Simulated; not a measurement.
Input file:

```
crystal:
  lattice:
    - [-2.43173456844, 2.43173456844, 5.85855677369]
    - [2.43173456844, -2.43173456844, 5.85855677369]
    - [2.43173456844, 2.43173456844, -5.85855677369]
  atoms:
    - { symbol: Hg, position: [0.112262401116, 0.112262401116, 0.0] }
    - { symbol: Hg, position: [0.887737598884, 0.887737598884, 0.0] }
    - { symbol: I, position: [0.348788334099, 0.348788334099, 0.0] }
    - { symbol: I, position: [0.651211665901, 0.651211665901, 0.0] }
kpoints:
  mp_grid: { grid: [6, 6, 6] }
scf:
  occupations: { method: fixed }
hamiltonian:
  xc: pbesol
  pseudopotentials: { kind: paw }
relax:
  f_tol: 0.002
  max_steps: 80
output:
  forces: true
  stress: true
  write_density: true
  write_potential: true
  elf: true
  volumetric_format: npy
```

Launched as:

```sh
dft run input.yaml --threads 1 --pin off --max-ram 3072MiB --backend cpu --events-out ev --progress --plain --runs-dir out
```

Below, planes, directions and counts refer to the conventional cell (a = 4.86 Å, b = 4.86 Å, c = 11.72 Å, α = 90.00°, β = 90.00°, γ = 90.00°).

Space group I4/mmm.

Level of theory: DFT, PBEsol, PAW with the program's default frozen-core files, scalar-relativistic; relaxation of atoms.

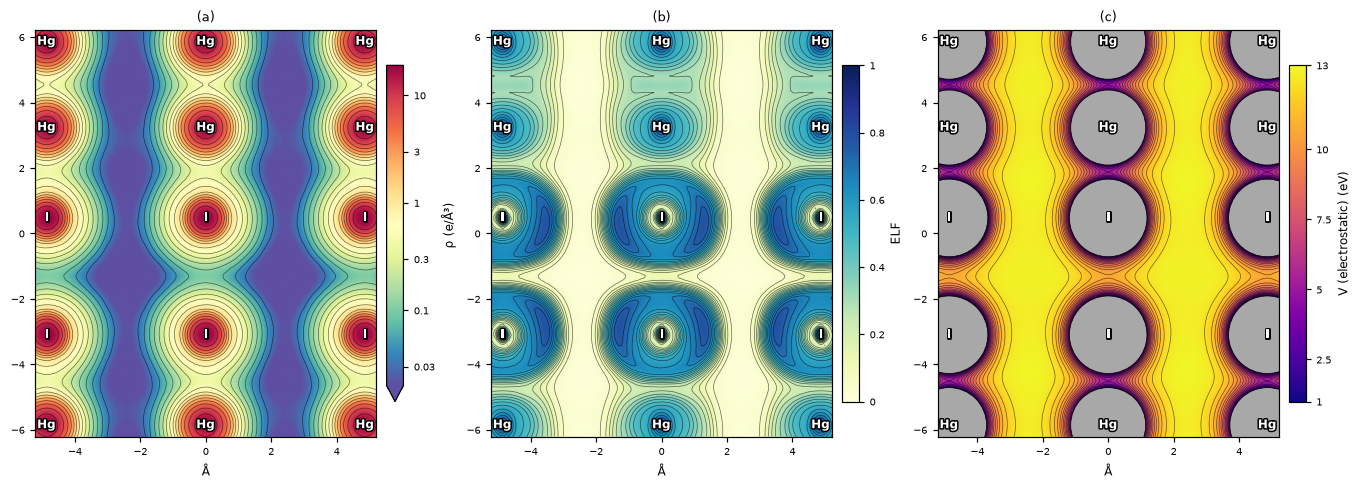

HgI. (a) valence pseudo-density; (b) electron localisation function; (c) electrostatic potential (local pseudopotential plus Hartree) felt by an electron on the (010) plane of the conventional cell. Grey discs cover the atomic cores in the potential map.

Core electrons are frozen (PAW), and the valence fields are smoothed inside the atomic spheres.

### Interpret the plot.

- The section cuts through Hg and I sites.
- Hg–Hg (2.62 Å): the density is about 0.49 e/Å³ at the midpoint; the ELF is about 0.35 at the midpoint.
- Hg–I (2.76 Å): the density is about 0.42 e/Å³ at the midpoint; the ELF is about 0.45 at the midpoint and 0.25 at its lowest between the atoms.
- Between the atoms the lowest density in this plane is 0.008 e/Å³.
- The features right at Hg lie inside the PAW spheres, where the map follows smoothed inner orbitals and isn't to be read closely.
- Outside the cores the potential energy rises away from the atoms and is highest about 2.7 Å from the nearest atoms; its zero is arbitrary.

### Metal or insulator at this level of theory?

It is gapped, with a Kohn–Sham gap of 1.4 eV at the computed k-points, an upper bound to the gap of this method.

The PBEsol relaxation behind this (4 atoms in its input) took 17 s on one thread of Intel Xeon 6975P-C (Granite Rapids), with a peak memory of 0.53 GiB. The host was shared with other jobs. The program was a development build.
